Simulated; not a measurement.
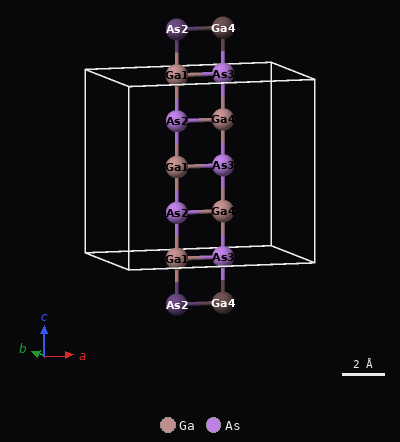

**Figure 1.** The starting structure (ball-and-stick view of the 2 repeat of the cell, with the vacuum cut short, seen slightly off an axis; neighbours outside the cell are drawn fainter; atoms are numbered from 1 in the order of the input). Near neighbours in the crystal (not all of them lie inside the picture): Ga has 3 As at 2.21 to 2.32 Å; As has 3 Ga at 2.21 to 2.32 Å.

**Geometry relaxation, with input and output: GaAs (part 1 of 3)**

GaAs (4 atoms in the cell), computed with DFT r2SCAN, scalar-relativistic, plane waves, PAW, spin-polarised.

The structure derives from an entry of the Crystallography Open Database. It belongs to a series of runs on one base structure; here: ladder chain of atoms. Figures and captions count atoms from 1; the log counts them from 0 in places.

## Log
```
Engine: dft, x86_64-unknown-linux-gnu
Pseudopotentials: kind: paw
Pseudopotential: Ga, paw, valence charge 13, recommended cutoff 500 eV (meta_gga), Ga.paw
Pseudopotential: As, paw, valence charge 15, recommended cutoff 500 eV (meta_gga), As.paw
Functional definition: r2SCAN
  parameter k0 = 0.174
  parameter k1 = 0.065
  parameter a1 = 4.9479
  exchange = r2scan_x(k0 = k0, k1 = k1, a1 = a1)
  correlation = r2scan_c
Crystal: 4 atoms, lattice volume = 464.133 Å³
Basis set: ecut = 500 eV, 11749 PW (Γ), exchange–correlation on 360×288×144 points (64 copies of the dense FFT grid, shifted against one another)
Bands: 35, of which v1, the nominal top of the filled ones, is band 28 counted from 1 (27 counted from 0)
Symmetry: 8 space group operations
Space group: Pmma (ITA 51), of the structure as read, at distance tolerance 7.7e-5 Å
Magnetic group: BNS 51.289 (UNI 387), of the structure as read, at distance tolerance 7.7e-5 Å
k-points: 8 of 15
Non-local potential: Ga, projectors of the file, l = 0: 2, l = 1: 2, l = 2: 3, l = 3: 1
Non-local potential: As, projectors of the file, l = 0: 2, l = 1: 2, l = 2: 3, l = 3: 1
PAW form: soft (Blöchl's): semilocal exchange-correlation on the pseudo side does not see the compensation charge
PAW frozen core: Ga, regenerated for the run's functional (the file was generated under x = pbe(κ = 0.804, μ = 0.2195149727645171), c = pbe(β = 0.06672455060314922))
PAW frozen core: As, regenerated for the run's functional (the file was generated under x = pbe(κ = 0.804, μ = 0.2195149727645171), c = pbe(β = 0.06672455060314922))
PAW one-centre angular grid: Ga, 590 points (default); XC on 160 Gauss nodes
PAW one-centre angular grid: As, 590 points (default); XC on 160 Gauss nodes
Initial density: superposition of atomic densities (neutral atoms: chi_scale 0, normalization atom)
Starting moments: Σ|m| = 2 μB on 4 of 4 sites
Initial wavefunctions: pseudopotential atomic-orbital guess
Functional: x = r2scan, c = r2scan; τ floored in thin density (d = 2e-4 eV/Å³)
SCF iter   1: F=—  HF=-17306.962484 eV  |F-HF|=—  |Δ(HF+E_count)|=         —  Δρ=2.30e-2 (↑2.06e-2 ↓2.30e-2)  dr2=3.67e0  dr2_τ=1.17e-2  dr2_m=1.62e0  M=0.000 μB ∫|m|=0.071 μB  β_m=0.30  ethr=3.10e-3  ⟨swp⟩=7.5  Hψ=2534  notcnv=0
preconditioner: auto → Resta (q_TF=auto, 1.918 Å⁻¹)  ε∞=1.5  [insulator: Δε(μ)=0.571 eV  Ē_g=15.001 eV  σ=0.050 eV  W_gap=1.00  n_scr=52 (ndim 8)  ℏωp=10.3 eV  f_vac=0.714  D(μ)=0.00/eV (n_scr^D=0)  ε∞_Penn≈1.5  vacuum switching on, ρ_ref=1.6e-2 e/Å³]
spin=Collinear: Resta preconditioning applied to the charge; magnetization (m = ρ↑ − ρ↓) channel mixes plain (no charge-response kernel on spin).
SCF iter   2: F=—  HF=-17306.292132 eV  |F-HF|=—  |Δ(HF+E_count)|=   6.70e-1  Δρ=1.58e-2 (↑1.40e-2 ↓1.58e-2)  dr2=8.26e-1  dr2_τ=1.72e-3  dr2_m=8.05e-1  M=0.000 μB ∫|m|=0.051 μB  β_m=0.30  ethr=3.10e-3  ⟨swp⟩=3.0  Hψ=937  notcnv=0  defer=29  κ⁻¹=1.0e0(r=1)
SCF iter   3: F=—  HF=-17306.281235 eV  |F-HF|=—  |Δ(HF+E_count)|=   1.09e-2  Δρ=1.05e-2 (↑9.66e-3 ↓1.05e-2)  dr2=8.91e-2  dr2_τ=7.06e-4  dr2_m=4.02e-1  M=0.004 μB ∫|m|=0.035 μB  β_m=0.30  ethr=1.48e-3  ⟨swp⟩=3.4  Hψ=819  notcnv=0  defer=29  κ⁻¹=8.5e-3(r=2)
SCF iter   4: F=—  HF=-17306.340733 eV  |F-HF|=—  |Δ(HF+E_count)|=   5.95e-2  Δρ=7.00e-3 (↑6.74e-3 ↓7.00e-3)  dr2=2.02e-3  dr2_τ=7.22e-5  dr2_m=2.00e-1  M=0.000 μB ∫|m|=0.026 μB  β_m=0.30  ethr=1.59e-4  ⟨swp⟩=2.9  Hψ=1092  notcnv=0  defer=29  κ⁻¹=3.0e-4(r=3)
SCF iter   5: F=—  HF=-17306.356407 eV  |F-HF|=—  |Δ(HF+E_count)|=   1.57e-2  Δρ=4.96e-3 (↑4.72e-3 ↓4.96e-3)  dr2=9.37e-4  dr2_τ=2.68e-5  dr2_m=9.94e-2  M=0.000 μB ∫|m|=0.020 μB  β_m=0.30  ethr=3.61e-6  ⟨swp⟩=2.0  Hψ=1005  notcnv=0  defer=29  κ⁻¹=1.1e-4(r=4)
SCF iter   6: F=—  HF=-17306.364455 eV  |F-HF|=—  |Δ(HF+E_count)|=   8.05e-3  Δρ=3.46e-3 (↑3.36e-3 ↓3.46e-3)  dr2=1.59e-4  dr2_τ=1.18e-5  dr2_m=4.95e-2  M=0.000 μB ∫|m|=0.015 μB  β_m=0.30  ethr=1.67e-6  ⟨swp⟩=2.0  Hψ=1056  notcnv=0  defer=29
Mixer restart at iter 6: flushing history
spin-set hold released at iteration 6 (site moments contracting): the magnetisation degrees of freedom join the quasi-Newton model from the next iteration; the mixer history was flushed
SCF iter   7: F=—  HF=-17306.368454 eV  |F-HF|=—  |Δ(HF+E_count)|=   4.00e-3  Δρ=2.44e-3 (↑2.37e-3 ↓2.44e-3)  dr2=6.99e-5  dr2_τ=6.04e-6  dr2_m=2.46e-2  M=0.000 μB ∫|m|=0.011 μB  β_m=0.30  ethr=2.84e-7  ⟨swp⟩=2.0  Hψ=963  notcnv=0  defer=29  κ⁻¹=1.0e0(r=1)
SCF iter   8: F=—  HF=-17306.372604 eV  |F-HF|=—  |Δ(HF+E_count)|=   4.15e-3  Δρ=3.27e-5 (↑3.27e-5 ↓2.71e-5)  dr2=7.03e-6  dr2_τ=4.04e-8  dr2_m=3.05e-6  M=-0.000 μB ∫|m|=0.002 μB  β_m=0.30  ethr=1.25e-7  ⟨swp⟩=3.0  Hψ=1140  notcnv=0  defer=29  κ⁻¹=1.8e-4(r=2)
SCF iter   9: F=—  HF=-17306.372613 eV  |F-HF|=—  |Δ(HF+E_count)|=   8.62e-6  Δρ=2.08e-5 (↑2.08e-5 ↓1.51e-5)  dr2=1.04e-6  dr2_τ=9.11e-9  dr2_m=1.21e-6  M=-0.000 μB ∫|m|=0.002 μB  β_m=0.30  ethr=1.25e-8  ⟨swp⟩=2.0  Hψ=901  notcnv=0  defer=29  κ⁻¹=2.1e-5(r=3)
SCF iter  10: F=—  HF=-17306.372619 eV  |F-HF|=—  |Δ(HF+E_count)|=   6.32e-6  Δρ=9.74e-6 (↑9.74e-6 ↓7.02e-6)  dr2=2.48e-7  dr2_τ=2.21e-9  dr2_m=2.63e-7  M=-0.000 μB ∫|m|=0.001 μB  β_m=0.30  ethr=1.85e-9  ⟨swp⟩=2.1  Hψ=901  notcnv=0  defer=29  κ⁻¹=4.8e-6(r=4)
SCF iter  11: F=—  HF=-17306.372621 eV  |F-HF|=—  |Δ(HF+E_count)|=   1.96e-6  Δρ=2.79e-6 (↑2.79e-6 ↓1.73e-6)  dr2=1.68e-8  dr2_τ=2.09e-10  dr2_m=1.91e-8  M=0.000 μB ∫|m|=0.000 μB  β_m=0.30  ethr=1.79e-10  ⟨swp⟩=18.9  Hψ=4692  notcnv=0  κ⁻¹=4.3e-7(r=5)
SCF iter  12: F=—  HF=-17306.372621 eV  |F-HF|=—  |Δ(HF+E_count)|=   1.10e-7  Δρ=1.41e-6 (↑1.41e-6 ↓1.23e-6)  dr2=1.77e-9  dr2_τ=4.61e-11  dr2_m=6.92e-9  M=0.000 μB ∫|m|=0.000 μB  β_m=0.30  ethr=3.00e-11  ⟨swp⟩=9.2  Hψ=3526  notcnv=0  κ⁻¹=5.4e-8(r=6)
SCF iter  13: F=—  HF=-17306.372621 eV  |F-HF|=—  |Δ(HF+E_count)|=   3.18e-8  Δρ=5.96e-7 (↑4.82e-7 ↓5.96e-7)  dr2=2.80e-10  dr2_τ=6.17e-12  dr2_m=1.20e-9  M=0.000 μB ∫|m|=0.000 μB  β_m=0.30  ethr=3.17e-12  ⟨swp⟩=9.0  Hψ=3421  notcnv=0  κ⁻¹=9.0e-9(r=7)
SCF iter  14: F=—  HF=-17306.372621 eV  |F-HF|=—  |Δ(HF+E_count)|=   5.28e-9  Δρ=2.37e-7 (↑1.82e-7 ↓2.37e-7)  dr2=1.16e-10  dr2_τ=8.75e-13  dr2_m=1.49e-10  M=-0.000 μB ∫|m|=0.000 μB  β_m=0.30  ethr=1.00e-12  ⟨swp⟩=8.5  Hψ=3062  notcnv=0  κ⁻¹=2.4e-9(r=8)
SCF iter  15: F=-17306.372621 eV  HF=-17306.372621 eV  |F-HF|=1.49e-10  |Δ(HF+E_count)|=  7.49e-10  Δρ=9.79e-8 (↑9.79e-8 ↓7.53e-8)  dr2=2.23e-11  dr2_τ=1.54e-13  dr2_m=2.85e-11  M=-0.000 μB ∫|m|=0.000 μB  ethr=1.00e-12  ⟨swp⟩=7.1  Hψ=2765  notcnv=0
WARN: the starting moments were not kept: the SCF closed with an absolute magnetisation of 2.2e-5 μB, where they sum to 2 μB in size (4 sites). That is at most 0.1 of that sum. Measured as dr2_m measures the in/out step, that magnetisation stands 2.4e-11 eV from none, at or under the dr2_threshold of 1.0e-7 eV: it is no larger than a step whose dr2_m would equal this threshold. The system may hold no moment; this SCF shows only that its start led to no more than that. To try another start: raise the starting moments (crystal.atoms[].spin, magnetization.per_species, magnetization.initial_magnetization, or on a non-collinear deck that types none of these the spinor_matrix: blocks that start its atoms; where the total moment is fixed, keep their sum and leave initial_magnetization as it is; typed ones take the place of any that the run laid by itself, positive ones on a crystal's lanthanoids without a Hubbard term where scf.initial_density.shell_occupations: [] is typed) or, if the notice of its spin-set hold's release reads "site moments contracting" or "site moments show no strong build", lengthen the hold (scf.mixing.spin_hold: { on: { confirm: 4 } }). Each may lead to a state that holds a moment. A second SCF, from the converged charge density, with the starting moments and any scf.initial_density.shell_occupations laid on it anew, would have followed, and was not run: the deck does not ask for one (magnetization.retry_lost_moments is false, the default). To let it run, set magnetization.retry_lost_moments: true and run the deck again, where that key's refused combinations let it; where memory then withholds it, that run's warning says so.
SCF 1 converged in 15 iterations: F = -17306.372621 eV  dr2 = 2.23e-11
  greatest PAW one-centre occupation: 0.999 electrons in one spin orbital (limit 2), on the As atom at site 2 (counted from 0), in its partial waves of l = 2
relax step   1: F+E_penalty+E_count = -17306.37262121 eV  Δ(F+E_penalty+E_count) = +0.000e0 eV  max|allowed force component| = 1.720e0 eV/Å  Δτ_max = 0.0000 Å  P = +2.448 GPa  Ω = 464.133 Å³  fix = [a, b, alpha, beta, gamma]  reactions: a +1.978, b +0.016 GPa  (15 SCF iters, dr2 threshold 1.00e-7 eV, accepted)
Crystal: 4 atoms, lattice volume = 482.219 Å³
Basis set: ecut = 500 eV, 12237 PW (Γ), exchange–correlation on 360×288×144 points (64 copies of the dense FFT grid, shifted against one another)
Initial density: handed on by an earlier stage of this run
Starting moments: Σ|m| = 2 μB on 4 of 4 sites; this step starts from the density that it was given
Initial wavefunctions: those handed on with the density
iter 1 solved again at ethr=1.72e-4 eV; its pass at ethr=3.10e-3 eV (dr2=9.64e-2 eV) is discarded
SCF iter   1: F=—  HF=-17306.947155 eV  |F-HF|=—  |Δ(HF+E_count)|=         —  Δρ=4.51e-3 (↑3.49e-3 ↓4.51e-3)  dr2=9.77e-2  dr2_τ=1.95e-2  dr2_m=6.11e-2  M=-0.018 μB ∫|m|=0.093 μB  β_m=0.38  ethr=1.72e-4  ⟨swp⟩=2.1  Hψ=2958  notcnv=0
preconditioner: auto → Resta (q_TF=auto, 1.906 Å⁻¹)  ε∞=1.5  [insulator: Δε(μ)=0.190 eV  Ē_g=14.632 eV  σ=0.050 eV  W_gap=0.63  n_scr=60 (ndim 8)  ℏωp=10.1 eV  f_vac=0.739  D(μ)=4.64/eV (n_scr^D=14)  ε∞_Penn≈1.5  vacuum switching on, ρ_ref=1.6e-2 e/Å³]
spin=Collinear: Resta preconditioning applied to the charge; magnetization (m = ρ↑ − ρ↓) channel mixes plain (no charge-response kernel on spin).
SCF iter   2: F=—  HF=-17307.014494 eV  |F-HF|=—  |Δ(HF+E_count)|=   6.73e-2  Δρ=2.83e-3 (↑2.30e-3 ↓2.83e-3)  dr2=2.43e-2  dr2_τ=6.52e-5  dr2_m=2.46e-2  M=-0.016 μB ∫|m|=0.067 μB  β_m=0.46  ethr=1.72e-4  ⟨swp⟩=3.3  Hψ=911  notcnv=0  κ⁻¹=1.0e0(r=1)
SCF iter   3: F=—  HF=-17307.037284 eV  |F-HF|=—  |Δ(HF+E_count)|=   2.28e-2  Δρ=1.12e-3 (↑9.98e-4 ↓1.12e-3)  dr2=3.13e-3  dr2_τ=1.58e-5  dr2_m=3.84e-3  M=-0.027 μB ∫|m|=0.052 μB  β_m=0.48  ethr=4.33e-5  ⟨swp⟩=2.8  Hψ=847  notcnv=0  κ⁻¹=1.3e-1(r=2)
SCF iter   4: F=—  HF=-17307.043754 eV  |F-HF|=—  |Δ(HF+E_count)|=   6.47e-3  Δρ=3.73e-4 (↑3.73e-4 ↓3.42e-4)  dr2=7.36e-4  dr2_τ=2.92e-6  dr2_m=3.02e-4  M=-0.048 μB ∫|m|=0.059 μB  β_m=0.30  ethr=5.59e-6  ⟨swp⟩=2.3  Hψ=965  notcnv=0  defer=4  κ⁻¹=9.5e-3(r=3)
SCF iter   5: F=—  HF=-17307.044857 eV  |F-HF|=—  |Δ(HF+E_count)|=   1.10e-3  Δρ=2.42e-4 (↑2.42e-4 ↓2.17e-4)  dr2=7.79e-5  dr2_τ=9.09e-7  dr2_m=2.00e-4  M=-0.080 μB ∫|m|=0.087 μB  β_m=0.30  ethr=1.31e-6  ⟨swp⟩=2.6  Hψ=1080  notcnv=0  defer=4  κ⁻¹=2.3e-4(r=4)
SCF iter   6: F=—  HF=-17307.045348 eV  |F-HF|=—  |Δ(HF+E_count)|=   4.90e-4  Δρ=2.46e-4 (↑2.46e-4 ↓2.36e-4)  dr2=2.97e-5  dr2_τ=7.99e-7  dr2_m=2.45e-4  M=-0.105 μB ∫|m|=0.114 μB  β_m=0.31  ethr=1.39e-7  ⟨swp⟩=2.1  Hψ=844  notcnv=0  defer=4  κ⁻¹=4.8e-5(r=5)
SCF iter   7: F=—  HF=-17307.045482 eV  |F-HF|=—  |Δ(HF+E_count)|=   1.34e-4  Δρ=2.49e-4 (↑2.49e-4 ↓2.39e-4)  dr2=2.70e-5  dr2_τ=8.27e-7  dr2_m=2.52e-4  M=-0.111 μB ∫|m|=0.121 μB  β_m=0.62  ethr=5.29e-8  ⟨swp⟩=2.0  Hψ=668  notcnv=0  defer=4  κ⁻¹=1.2e-1(r=5)
SCF iter   8: F=—  HF=-17307.046668 eV  |F-HF|=—  |Δ(HF+E_count)|=   1.19e-3  Δρ=1.13e-4 (↑9.60e-5 ↓1.13e-4)  dr2=2.62e-5  dr2_τ=7.61e-6  dr2_m=4.06e-5  M=-0.133 μB ∫|m|=0.156 μB  β_m=1.20  ethr=4.81e-8  ⟨swp⟩=3.0  Hψ=1242  notcnv=0  defer=4
Mixer restart at iter 8: flushing history
SCF iter   9: F=—  HF=-17307.047018 eV  |F-HF|=—  |Δ(HF+E_count)|=   3.50e-4  Δρ=4.41e-5 (↑3.42e-5 ↓4.41e-5)  dr2=6.04e-6  dr2_τ=1.41e-7  dr2_m=4.98e-6  M=-0.133 μB ∫|m|=0.168 μB  β_m=1.20  ethr=4.68e-8  ⟨swp⟩=3.0  Hψ=1234  notcnv=0  defer=9  κ⁻¹=1.0e0(r=1)
SCF iter  10: F=—  HF=-17307.047030 eV  |F-HF|=—  |Δ(HF+E_count)|=   1.21e-5  Δρ=1.45e-5 (↑1.15e-5 ↓1.45e-5)  dr2=1.61e-6  dr2_τ=8.05e-9  dr2_m=9.82e-8  M=-0.134 μB ∫|m|=0.172 μB  β_m=1.20  ethr=1.08e-8  ⟨swp⟩=3.0  Hψ=1062  notcnv=0  defer=9  κ⁻¹=1.1e-1(r=2)
SCF iter  11: F=—  HF=-17307.047029 eV  |F-HF|=—  |Δ(HF+E_count)|=   8.32e-7  Δρ=8.25e-6 (↑8.25e-6 ↓7.86e-6)  dr2=6.80e-7  dr2_τ=2.04e-9  dr2_m=5.03e-9  M=-0.134 μB ∫|m|=0.173 μB  β_m=1.20  ethr=2.87e-9  ⟨swp⟩=2.0  Hψ=902  notcnv=0  defer=9  κ⁻¹=6.1e-3(r=3)
SCF iter  12: F=—  HF=-17307.047029 eV  |F-HF|=—  |Δ(HF+E_count)|=   3.02e-7  Δρ=3.34e-6 (↑2.91e-6 ↓3.34e-6)  dr2=1.09e-7  dr2_τ=4.09e-10  dr2_m=7.60e-9  M=-0.134 μB ∫|m|=0.173 μB  β_m=1.20  ethr=7.14e-10  ⟨swp⟩=13.8  Hψ=4390  notcnv=0  κ⁻¹=1.5e-3(r=4)
SCF iter  13: F=-17307.047029 eV  HF=-17307.047029 eV  |F-HF|=2.13e-8  |Δ(HF+E_count)|=   2.93e-7  Δρ=1.08e-6 (↑1.08e-6 ↓9.55e-7)  dr2=2.04e-8  dr2_τ=3.97e-11  dr2_m=1.68e-10  M=-0.134 μB ∫|m|=0.173 μB  ethr=1.95e-10  ⟨swp⟩=9.8  Hψ=3852  notcnv=0
at 1 of the mixer's solves, the last at iteration 7, it left a direction of its history that read negative out of its fit and stepped the other way along it
the starting moments were not kept: the SCF closed with an absolute magnetisation of 1.7e-1 μB, where they sum to 2 μB in size (4 sites). That is at most 0.1 of that sum.
SCF 2 converged in 13 iterations: F = -17307.047029 eV  dr2 = 2.04e-8
```

Cost: the r2SCAN cell relaxation behind this (4 atoms in its input) took 27 min on 2 threads of Intel Xeon at 2.5 GHz (Skylake/Cascade Lake), with a peak memory of 1.9 GiB. Command: `dft run input.yaml --threads 2 --pin off --max-ram 5120MiB --backend cpu --events-out ev --progress --plain --runs-dir out`. The host was shared, so the time is rough. The program was a development build.
